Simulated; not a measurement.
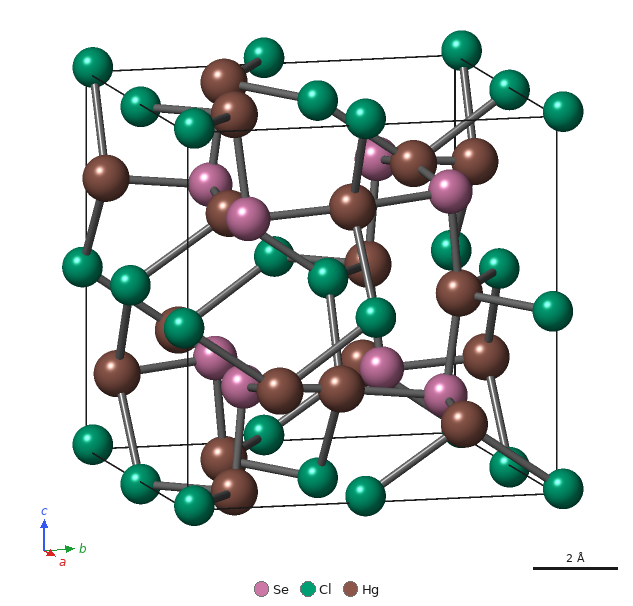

A ball-and-stick rendering, viewed slightly off an axis. The lines enclose the conventional unit cell; boundary atoms appear with their images. Cell: a = 9.15 Å, b = 9.15 Å, c = 9.15 Å, α = 90.00°, β = 90.00°, γ = 90.00°.

Origin: a structure as deposited in the Crystallography Open Database, scaled to 103.0 % of the listed volume; unrelaxed. The program was used for an electronic-structure calculation on it.

What can be read from this drawing?

The stoichiometry is Hg3Se2Cl2. The structure has I2_13 (No. 199) symmetry and a body-centred cubic lattice. Cell content 12 Hg, 8 Se, 8 Cl; Z = 4. Each Se atom is coordinated by three Hg in a trigonal pyramidal arrangement at about 2.5 Å. About every Cl there are three Hg at about 2.9 Å. Hg bonds to two Se and two Cl (about 2.5 Å to Se, 2.9 Å to Cl). The bonds build a three-dimensional framework.

Level of theory: DFT, PAW plane waves, PBE. Settings were an energy cutoff of 420 eV, k-points about 0.24 Å⁻¹ apart, Gaussian smearing of 0.11 eV, no spin polarisation.

What does the calculation say: metal or gapped?

A semiconductor at this level, with a gap of 1.94 eV on the k-mesh.

How charged are the atoms, by the Bader scheme?

Hg +0.52 e; Se -0.15 e; Cl -0.62 e.

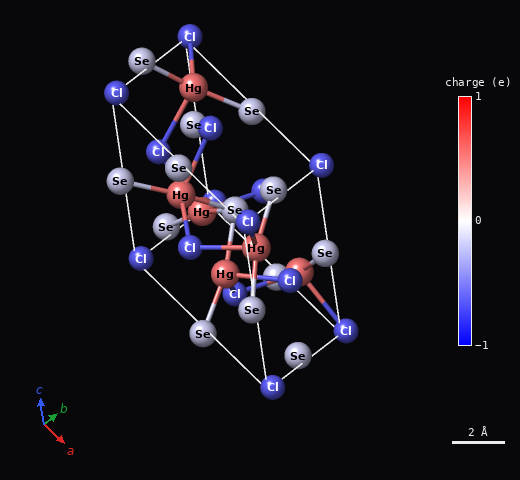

The atoms coloured by those charges. The run's cell of 14 atoms is drawn, so axes and origin can differ from the first picture.

Can this geometry be taken as optimised?

No. The largest force is 0.19 eV/Å, on Se. The pressure is 2.1 GPa, so the cell would expand.

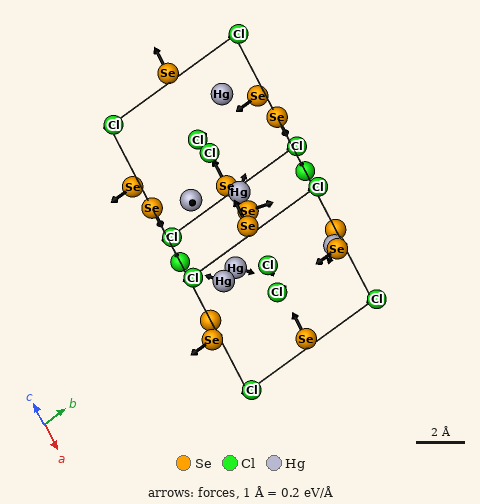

The forces as arrows. The run's cell of 14 atoms is drawn, so axes and origin can differ from the first picture.

The run behind this (14 atoms in its input) needed 7 min of wall time on one thread (processor not recorded). The program was a development build.
